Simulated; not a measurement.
Field-gradient calculation, with input and output: V$_{2}$O$_{3}$

System: V$_{2}$O$_{3}$ (C2/c, 10 atoms in the cell).
Method: DFT, LDA, plane-wave PAW, default files, scalar-relativistic, spin-polarised.

It belongs to a series of runs on one base structure; here: functional LDA at the relaxed positions. Figures and captions count atoms from 1; the log counts them from 0 in places.

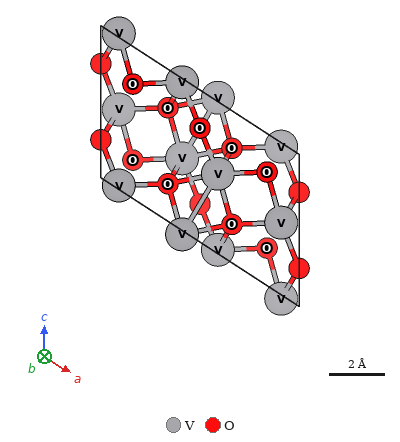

The structure as given in the input (ball-and-stick view of the cell 2 times as large as that of the calculation, set on its symmetry axes, along the b axis).

**The input**
```yaml
crystal:
  lattice:
    - [4.3048149301, -2.50135, 0.0]
    - [4.3048149301, 2.50135, 0.0]
    - [-3.0175869692, 0.0, 4.6498625351]
  atoms:
    - { symbol: V, position: [0.1610693378, 0.6581840457, 0.9742937557], spin: 2.0 }
    - { symbol: V, position: [0.3418159543, 0.8389306622, 0.5257062443], spin: 2.0 }
    - { symbol: V, position: [0.8389306622, 0.3418159543, 0.0257062443], spin: 2.0 }
    - { symbol: V, position: [0.6581840457, 0.1610693378, 0.4742937557], spin: 2.0 }
    - { symbol: O, position: [0.9256187, 0.7518173698, 0.2471659232] }
    - { symbol: O, position: [0.2481826302, 0.0743813, 0.2528340768] }
    - { symbol: O, position: [0.0743813, 0.2481826302, 0.7528340768] }
    - { symbol: O, position: [0.7518173698, 0.9256187, 0.7471659232] }
    - { symbol: O, position: [0.4278903575, 0.5721096425, 0.75] }
    - { symbol: O, position: [0.5721096425, 0.4278903575, 0.25] }
magnetization:
  spin_polarized: true
kpoints:
  mp_grid: { grid: [9, 9, 8] }
scf:
  occupations: { method: fermi_dirac, width: 0.05 }
hamiltonian:
  xc: lda
  pseudopotentials: { kind: paw }
output:
  forces: true
  stress: true
  populations: true
  efg:
    quadrupole_moments_barn: { V: -0.052, O: -0.02558 }
    contact_densities: true
```

Launched with:
```bash
dft run input.yaml --threads 4 --pin off --max-ram 8192MiB --backend cpu --events-out ev --progress --plain --runs-dir out
```

**Output**
```
Engine: dft, x86_64-unknown-linux-gnu
Pseudopotentials: kind: paw
Pseudopotential: V, paw, valence charge 13, recommended cutoff 420 eV (normal), V.paw
Pseudopotential: O, paw, valence charge 6, recommended cutoff 420 eV (normal), O.paw
Functional definition: SPW92
  exchange = slater_x
  correlation = pw_c
Crystal: 10 atoms, lattice volume = 100.138 Å³
Basis set: ecut = 420 eV, 1965 PW (Γ)
Bands: 58, of which v1, the nominal top of the filled ones, is band 44 counted from 1 (43 counted from 0)
Symmetry: 4 space group operations
Space group: C2/c (ITA 15), of the structure as read, at distance tolerance 4.6e-5 Å
Magnetic group: BNS 15.85 (UNI 92), of the structure as read, at distance tolerance 4.6e-5 Å
k-points: 185 of 648
Non-local potential: V, projectors of the file, l = 0: 3, l = 1: 2, l = 2: 3, l = 3: 1
Non-local potential: O, projectors of the file, l = 0: 2, l = 1: 2, l = 2: 1
PAW form: soft (Blöchl's): semilocal exchange-correlation on the pseudo side does not see the compensation charge
PAW frozen core: V, regenerated for the run's functional, and the local potential with it (the file was generated under x = pbe(κ = 0.804, μ = 0.2195149727645171), c = pbe(β = 0.06672455060314922))
PAW frozen core: O, regenerated for the run's functional, and the local potential with it (the file was generated under x = pbe(κ = 0.804, μ = 0.2195149727645171), c = pbe(β = 0.06672455060314922))
PAW one-centre angular grid: V, 590 points (default); XC on 64 Gauss nodes
PAW one-centre angular grid: O, 110 points (default); XC on 64 Gauss nodes
Initial density: superposition of atomic densities (chi_scale 0.1, normalization cell, long waves kept (reshape's long-wave potential 0.00 eV rms))
Starting moments: Σ|m| = 8 μB on 4 of 10 sites
Initial wavefunctions: pseudopotential atomic-orbital guess
Functional: x = slater, c = lda
SCF iter   1: F=—  HF=-14780.660783 eV  |F-HF|=—  |Δ(HF+E_count)|=         —  Δρ=6.51e-2 (↑3.97e-2 ↓6.51e-2)  dr2=3.96e0  dr2_m=1.71e0  M=4.431 μB ∫|m|=4.755 μB  β_m=0.30  ethr=3.10e-3  ⟨swp⟩=6.4  Hψ=74652  notcnv=0  defer=5
Mixer restart at iter 1: flushing history
preconditioner: auto → Kerker (q_TF=auto, 2.670 Å⁻¹)  [metal: Δε(μ)=0.003 eV  Ē_g=9.618 eV  σ=0.050 eV  W_gap=0.02  n_scr=30 (ndim 8)  ℏωp=27.8 eV  f_vac=0.000  D(μ)=4.56/eV (n_scr^D=42)]
spin=Collinear: Kerker preconditioning applied to the charge; magnetization (m = ρ↑ − ρ↓) channel mixes plain (no charge-response kernel on spin).
SCF iter   2: F=—  HF=-14781.362152 eV  |F-HF|=—  |Δ(HF+E_count)|=   7.01e-1  Δρ=4.61e-2 (↑2.94e-2 ↓4.61e-2)  dr2=2.20e0  dr2_m=9.32e-1  M=4.393 μB ∫|m|=4.664 μB  β_m=0.65  ethr=3.10e-3  ⟨swp⟩=2.0  Hψ=28104  notcnv=0  defer=1165
SCF iter   3: F=—  HF=-14781.544306 eV  |F-HF|=—  |Δ(HF+E_count)|=   1.82e-1  Δρ=7.63e-3 (↑6.14e-3 ↓7.63e-3)  dr2=3.66e-1  dr2_m=1.48e-3  M=4.329 μB ∫|m|=4.485 μB  β_m=0.67  ethr=2.51e-3  ⟨swp⟩=2.0  Hψ=32954  notcnv=0  defer=1165
SCF iter   4: F=—  HF=-14781.442397 eV  |F-HF|=—  |Δ(HF+E_count)|=   1.02e-1  Δρ=4.59e-3 (↑4.59e-3 ↓4.07e-3)  dr2=9.08e-2  dr2_m=1.29e-3  M=4.297 μB ∫|m|=4.414 μB  β_m=0.84  ethr=4.15e-4  ⟨swp⟩=2.7  Hψ=35991  notcnv=0  defer=1036
SCF iter   5: F=—  HF=-14781.445514 eV  |F-HF|=—  |Δ(HF+E_count)|=   3.12e-3  Δρ=1.26e-3 (↑1.16e-3 ↓1.26e-3)  dr2=7.27e-3  dr2_m=2.33e-5  M=4.297 μB ∫|m|=4.404 μB  β_m=0.92  ethr=1.03e-4  ⟨swp⟩=2.0  Hψ=34754  notcnv=0  defer=1025
SCF iter   6: F=—  HF=-14781.445124 eV  |F-HF|=—  |Δ(HF+E_count)|=   3.90e-4  Δρ=8.74e-4 (↑8.74e-4 ↓6.16e-4)  dr2=1.81e-3  dr2_m=6.36e-5  M=4.306 μB ∫|m|=4.416 μB  β_m=0.89  ethr=8.26e-6  ⟨swp⟩=2.3  Hψ=40835  notcnv=0  defer=1021
SCF iter   7: F=—  HF=-14781.444994 eV  |F-HF|=—  |Δ(HF+E_count)|=   1.30e-4  Δρ=4.78e-4 (↑4.78e-4 ↓3.98e-4)  dr2=6.93e-4  dr2_m=4.09e-6  M=4.305 μB ∫|m|=4.416 μB  β_m=0.88  ethr=2.06e-6  ⟨swp⟩=2.0  Hψ=31446  notcnv=0  defer=1021
SCF iter   8: F=—  HF=-14781.444969 eV  |F-HF|=—  |Δ(HF+E_count)|=   2.55e-5  Δρ=1.86e-4 (↑1.86e-4 ↓1.73e-4)  dr2=1.14e-4  dr2_m=4.51e-7  M=4.303 μB ∫|m|=4.415 μB  β_m=0.84  ethr=7.87e-7  ⟨swp⟩=2.0  Hψ=30827  notcnv=0  defer=1021
SCF iter   9: F=—  HF=-14781.444959 eV  |F-HF|=—  |Δ(HF+E_count)|=   9.95e-6  Δρ=5.29e-5 (↑5.29e-5 ↓4.56e-5)  dr2=7.35e-6  dr2_m=9.77e-8  M=4.303 μB ∫|m|=4.414 μB  β_m=0.92  ethr=1.29e-7  ⟨swp⟩=2.0  Hψ=31561  notcnv=0  defer=1021
SCF iter  10: F=—  HF=-14781.444962 eV  |F-HF|=—  |Δ(HF+E_count)|=   2.89e-6  Δρ=3.09e-5 (↑3.09e-5 ↓1.75e-5)  dr2=2.07e-6  dr2_m=5.21e-8  M=4.303 μB ∫|m|=4.414 μB  β_m=0.96  ethr=8.36e-9  ⟨swp⟩=1.9  Hψ=26194  notcnv=0  defer=1021
SCF iter  11: F=—  HF=-14781.444962 eV  |F-HF|=—  |Δ(HF+E_count)|=   1.98e-7  Δρ=7.24e-6 (↑7.24e-6 ↓6.98e-6)  dr2=1.87e-7  dr2_m=1.08e-9  M=4.303 μB ∫|m|=4.414 μB  β_m=0.90  ethr=2.35e-9  ⟨swp⟩=2.4  Hψ=36762  notcnv=0  defer=1021
SCF iter  12: F=—  HF=-14781.444962 eV  |F-HF|=—  |Δ(HF+E_count)|=   7.02e-9  Δρ=1.36e-6 (↑1.29e-6 ↓1.36e-6)  dr2=6.52e-9  dr2_m=1.09e-10  M=4.303 μB ∫|m|=4.414 μB  β_m=0.95  ethr=2.13e-10  ⟨swp⟩=2.0  Hψ=29090  notcnv=0  defer=1021
SCF iter  13: F=-14781.444962 eV  HF=-14781.444962 eV  |F-HF|=3.82e-11  |Δ(HF+E_count)|=  1.11e-10  Δρ=1.92e-7 (↑1.92e-7 ↓1.55e-7)  dr2=8.86e-11  dr2_m=4.35e-12  M=4.303 μB ∫|m|=4.414 μB  ethr=7.41e-12  ⟨swp⟩=7.0  Hψ=64514  notcnv=0
SCF 1 converged in 13 iterations: F = -14781.444962 eV  dr2 = 8.86e-11
  greatest PAW one-centre occupation: 1.000 electrons in one spin orbital (limit 2), on the V atom at site 3 (counted from 0), in its partial waves of l = 0
```

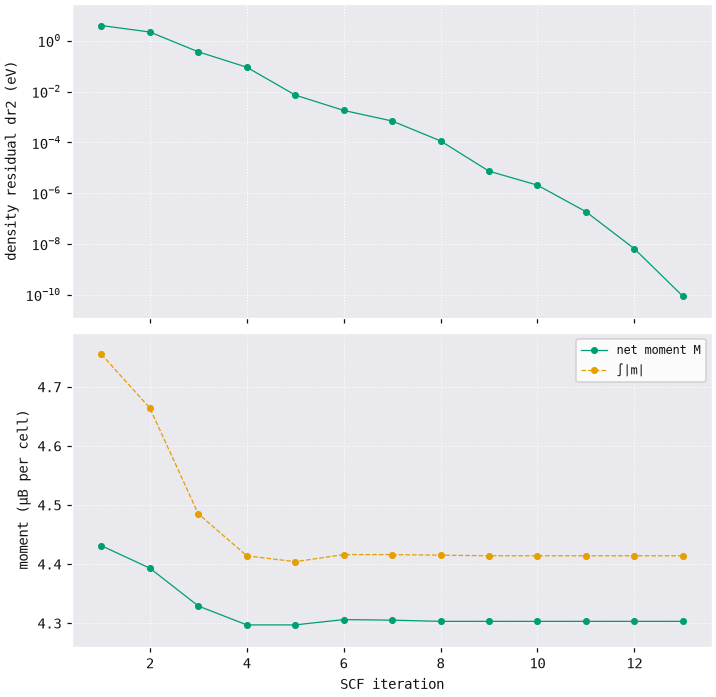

Convergence of the self-consistent field: density residual dr2 and magnetic moment against the SCF iteration. The residual falls at every step. The net moment goes from 4.4 to 4.3 μB per cell.

```
SCF converged after 13 iterations
Magnetization: 4.3030 μB (46.1515 up, 41.8485 down)
Absolute magnetization: 4.4181 μB (∫|ρ↑−ρ↓|, with the PAW one-centre terms)
Spin contamination: 0.0409 ħ² per cell (⟨S²⟩ above its minimum at these occupations)
Per-site moments (μB) at R_I (Å): [(0.8104434872838788, 0.8120051328958422), (0.810443487283877, 0.8120051328958421), (0.8104434872838785, 0.8120051328958423), (0.8104434872838777, 0.8120051328958423), (0.00153570433244465, 0.8120051328958423), (0.0015357043324448348, 0.8120051328958423), (0.0015357043324446457, 0.8120051328958422), (0.0015357043324446442, 0.8120051328958421), (-0.001107748850512097, 0.8233124642766433), (-0.0011077488505122671, 0.8233124642766433)]
Free energy (F): -14781.444962 eV
Harris-Foulkes:  -14781.444962 eV  (|F-HF|=3.82e-11)
Internal energy: -14781.405250 eV  (E = F + TS)
E sigma→0 (E₀):  -14781.425106 eV
Entropy (-TS):   -0.039712 eV (-3.971 meV/atom)
Fermi energy:    12.656745 eV
--- Per-component energies (eV) ---
  E_band       = -773.478930
  E_kinetic    = 2379.233058
  E_local      = -6174.654005  (includes V_loc(G=0)·N_el)
  E_nonlocal   = 131.662543
  E_hartree    = 2555.500226
  E_xc         = -948.429603
  E_vxc        = -1213.868979  (∫ρ·V_xc dr)
  E_paw        = -5124.729829  (= ΣΔE_a)
  E_vpaw       = -1006.868093  (= ΣTr[D̂ρ^β])
  E_aug_tail   = 0.016017  (compensation charges beyond the density's cutoff)
  E_ewald      = -7601.969785
  E_core_change = 1.966128  (= ΣΔE_core)
  E_smearing   = -0.039712  (= −TS)
  E_closure    = -0.000000  (closes the sum)
  Σ components = -14781.444962   (vs F -14781.444962, Δ=0.00e0)
--- Forces (eV/Å), atoms counted from 1 ---
  atom   1  V     -0.00149695    -0.03613741     0.16549124
  atom   2  V      0.00149695    -0.03613741    -0.16549124
  atom   3  V      0.00149695     0.03613741    -0.16549124
  atom   4  V     -0.00149695     0.03613741     0.16549124
  atom   5  O      0.09117813    -0.08839012     0.02521723
  atom   6  O     -0.09117813    -0.08839012    -0.02521723
  atom   7  O     -0.09117813     0.08839012    -0.02521723
  atom   8  O      0.09117813     0.08839012     0.02521723
  atom   9  O      0.00000000    -0.13995383    -0.00000000
  atom  10  O     -0.00000000     0.13995383     0.00000000
  max |Σ_I F_I| component: 5.55e-17 eV/Å
--- Stress (GPa, compression-positive) ---
      -22.252561       0.000000       4.044590
        0.000000     -24.677620      -0.000000
        4.044590      -0.000000     -16.043039
  P = ⅓ Tr σ = -20.9911 GPa (-209.911 kbar)
--- PAW observables at the nuclei: V_zz in 10²¹ V/m², potentials from the cell's mean, atoms counted from 1 ---
  atom   1  V  V_zz =    -1.849823   η = 0.7070   by run symmetry: allowed   C_q = +2.3259 MHz
            electrostatic potential = -2692.320990 V   contact ρ = 65590.111684 e/Å³   contact ρ_s (e/Å³): all electrons -0.593581, valence +1.201492
  atom   2  V  V_zz =    -1.849823   η = 0.7070   by run symmetry: allowed   C_q = +2.3259 MHz
            electrostatic potential = -2692.320990 V   contact ρ = 65590.111684 e/Å³   contact ρ_s (e/Å³): all electrons -0.593581, valence +1.201492
  atom   3  V  V_zz =    -1.849823   η = 0.7070   by run symmetry: allowed   C_q = +2.3259 MHz
            electrostatic potential = -2692.320990 V   contact ρ = 65590.111684 e/Å³   contact ρ_s (e/Å³): all electrons -0.593581, valence +1.201492
  atom   4  V  V_zz =    -1.849823   η = 0.7070   by run symmetry: allowed   C_q = +2.3259 MHz
            electrostatic potential = -2692.320990 V   contact ρ = 65590.111684 e/Å³   contact ρ_s (e/Å³): all electrons -0.593581, valence +1.201492
  atom   5  O  V_zz =    -3.494745   η = 0.2556   by run symmetry: allowed   C_q = +2.1616 MHz
            electrostatic potential = -625.323649 V   contact ρ = 2124.606979 e/Å³   contact ρ_s (e/Å³): all electrons -0.086078, valence -0.092025
  atom   6  O  V_zz =    -3.494745   η = 0.2556   by run symmetry: allowed   C_q = +2.1616 MHz
            electrostatic potential = -625.323649 V   contact ρ = 2124.606979 e/Å³   contact ρ_s (e/Å³): all electrons -0.086078, valence -0.092025
  atom   7  O  V_zz =    -3.494745   η = 0.2556   by run symmetry: allowed   C_q = +2.1616 MHz
            electrostatic potential = -625.323649 V   contact ρ = 2124.606979 e/Å³   contact ρ_s (e/Å³): all electrons -0.086078, valence -0.092025
  atom   8  O  V_zz =    -3.494745   η = 0.2556   by run symmetry: allowed   C_q = +2.1616 MHz
            electrostatic potential = -625.323649 V   contact ρ = 2124.606979 e/Å³   contact ρ_s (e/Å³): all electrons -0.086078, valence -0.092025
  atom   9  O  V_zz =    -3.984030   η = 0.0572   by run symmetry: allowed   C_q = +2.4642 MHz
            electrostatic potential = -625.285735 V   contact ρ = 2124.672523 e/Å³   contact ρ_s (e/Å³): all electrons -0.078655, valence -0.090632
  atom  10  O  V_zz =    -3.984030   η = 0.0572   by run symmetry: allowed   C_q = +2.4642 MHz
            electrostatic potential = -625.285735 V   contact ρ = 2124.672523 e/Å³   contact ρ_s (e/Å³): all electrons -0.078655, valence -0.090632
--- Band table (eV; the first three rows and the last of 370) ---
  k-point 0 ↑: bands = ["-52.4401", "-52.3944", "-52.3816", "-52.3435", "-26.7829", "-26.7695", "-26.7088", "-26.7065", "-26.7036", "-26.6001", "-26.5755", "-26.5741", "-26.5389", "-26.5326", "-26.2692", "-26.2432", "-7.8542", "-6.5586", "-6.5360", "-6.1902", "-6.1860", "-6.1775", "4.5081", "5.2501", "5.2862", "5.7057", "5.7412", "5.8364", "6.2601", "6.3619", "6.5441", "6.5718", "7.0203", "7.1216", "7.8710", "8.4886", "8.6962", "9.2431", "9.2459", "9.3078", "11.1364", "11.7744", "11.8546", "12.1491", "12.1971", "12.1975", "12.2100", "12.4795", "13.2768", "13.3646", "13.7125", "14.2622", "14.3780", "14.4009", "14.5335", "14.5640", "16.1290", "16.2146"]
  k-point 1 ↑: bands = ["-52.4388", "-52.3983", "-52.3779", "-52.3445", "-26.7811", "-26.7682", "-26.7107", "-26.7080", "-26.7021", "-26.6007", "-26.5739", "-26.5725", "-26.5377", "-26.5319", "-26.2720", "-26.2466", "-7.7990", "-6.5449", "-6.5229", "-6.2649", "-6.2005", "-6.1916", "4.6431", "5.2784", "5.3126", "5.7246", "5.7525", "5.8115", "6.2156", "6.3044", "6.6106", "6.6399", "6.8591", "7.2416", "7.9212", "8.3966", "8.5541", "9.0091", "9.2266", "9.2367", "11.3224", "11.8399", "11.9134", "12.1343", "12.1579", "12.2702", "12.2951", "12.5032", "13.2946", "13.3766", "13.6569", "14.1670", "14.3497", "14.4797", "14.5262", "14.6240", "16.0572", "16.1435"]
  k-point 2 ↑: bands = ["-52.4350", "-52.4057", "-52.3714", "-52.3475", "-26.7756", "-26.7644", "-26.7215", "-26.7180", "-26.6848", "-26.6043", "-26.5702", "-26.5690", "-26.5347", "-26.5302", "-26.2780", "-26.2557", "-7.6392", "-6.5059", "-6.4868", "-6.4694", "-6.2420", "-6.2315", "5.0200", "5.3597", "5.3853", "5.7493", "5.7530", "5.8020", "6.1888", "6.2620", "6.5267", "6.6704", "6.7304", "7.5243", "7.8278", "8.2425", "8.3279", "8.5453", "9.0606", "9.0750", "11.7111", "11.9953", "12.0334", "12.2457", "12.2546", "12.3365", "12.3532", "12.5649", "13.2789", "13.3395", "13.5230", "13.9050", "14.4220", "14.6097", "14.6287", "14.7478", "15.8610", "15.9373"]
  k-point 184 ↓: bands = ["-51.4246", "-51.4246", "-51.3677", "-51.3677", "-25.8584", "-25.8584", "-25.7270", "-25.7270", "-25.6605", "-25.6605", "-25.5557", "-25.5557", "-25.4742", "-25.4742", "-25.4579", "-25.4579", "-6.9139", "-6.9139", "-6.4363", "-6.4363", "-6.3112", "-6.3112", "5.2668", "5.2668", "5.8163", "5.8163", "6.1315", "6.1315", "6.5999", "6.5999", "6.8933", "6.8933", "7.3348", "7.3348", "7.8490", "7.8490", "8.3207", "8.3207", "9.0625", "9.0625", "12.0807", "12.0807", "13.1835", "13.1835", "13.4781", "13.4781", "13.9051", "13.9051", "14.0772", "14.0772", "14.4947", "14.4947", "15.2494", "15.2494", "15.6904", "15.6904", "15.9643", "15.9643"]
--- Löwdin populations: 10 sites ---
  site symbol       q [e]    m [muB]
     0      V     11.8769     1.0752
     1      V     11.8769     1.0752
     2      V     11.8769     1.0752
     3      V     11.8769     1.0752
     4      O      6.6937    -0.0029
     5      O      6.6937    -0.0029
     6      O      6.6937    -0.0029
     7      O      6.6937    -0.0029
     8      O      6.6890    -0.0067
     9      O      6.6890    -0.0067
  spilling = 0.003857 (of n_electrons = 88.000000)
```

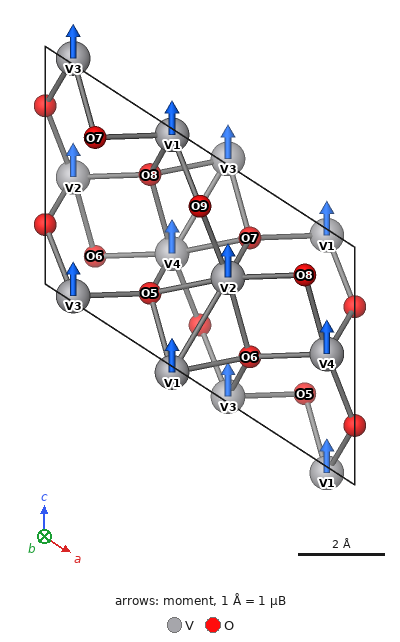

Magnetic moments of the sites as blue arrows (ball-and-stick view of the cell 2 times as large as that of the calculation, set on its symmetry axes, along the b axis; atoms are numbered from 1 in the order of the input); small moments hardly show. The run is collinear, so the axis drawn is arbitrary. Site moments: all 4 V atoms (0.81 μB). They are counted near the atoms and needn't add up to the moment of the cell.

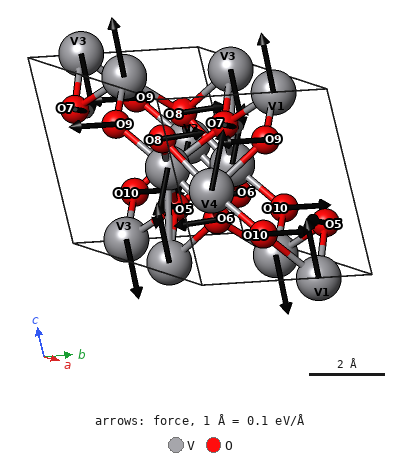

Forces on the atoms as black arrows (ball-and-stick view of the cell 2 times as large as that of the calculation, set on its symmetry axes, seen slightly off an axis; atoms are numbered from 1 in the order of the input). The largest act on all 4 V atoms (0.17 eV/Å); O9, O10 (0.14 eV/Å); O5, O6, O7, O8 (0.13 eV/Å). The geometry is not a stationary point of this energy.

**Summary**

- outcome: converged
- space group (tolerance 0.01 Å): C2/c (15)
- electrons treated: 88
- free energy: −14781.4450 eV
- Fermi energy: 12.657 eV
- net moment of the cell: 4.30 μB
- integrated absolute moment: 4.42 μB
- pressure: −20.99 GPa
- field gradient V_zz (10²¹ V/m²): V −1.85, V −1.85, V −1.85, V −1.85, O −3.49, O −3.49, O −3.49, O −3.49 (the first 8 of 10 sites)
- largest force (length of the vector): 0.169 eV/Å
- hardware: 4 threads of Intel Xeon (Sapphire Rapids), 64 GiB of memory available, shared host
- wall time: 37 s (CPU time 2.3 min)
- peak memory: 1.6 GiB

The cell is under a tension of 21 GPa at this level, so it is not at its equilibrium volume.
